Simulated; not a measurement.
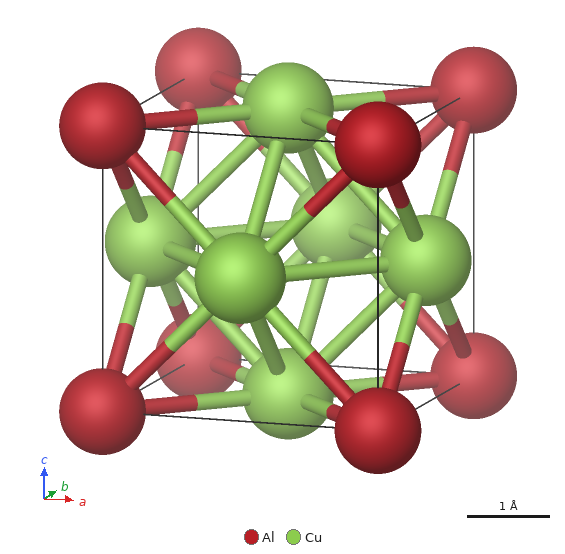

An orthographic ball-and-stick view of the structure, slightly off an axis. The edges of the conventional unit cell are marked.

AlCu$_{3}$, space group Pm-3m (No. 221), a = 3.60 Å, b = 3.60 Å, c = 3.60 Å, α = 90.00°, β = 90.00°, γ = 90.00°.

Results below were computed with DFT PBEsol, scalar-relativistic, plane waves, PAW; the settings were a 420 eV plane-wave basis, a 12×12×12 k-point grid, Gaussian smearing of 0.1 eV, no spin polarisation.

Predict the gap.

No gap: in this calculation bands cross the Fermi level.

How far is the cell from zero pressure?

The computed pressure is 5.0 GPa (compressed: it would expand).

The starting point was a structure listed in the Materials Project. The cell was then strained or its atoms displaced on purpose. It went into a calculation with the program.

At this level of theory the cell isn't at rest (compressed, at 5 GPa), so its distances can differ from those at equilibrium, the more so the softer the solid.

Timing: a run of the PBEsol single point behind this (4 atoms in its input) took 9.4 s of wall time on one thread of Arm Neoverse V2, with a peak memory of 0.37 GiB. The host was shared with other jobs. The program was a development build.
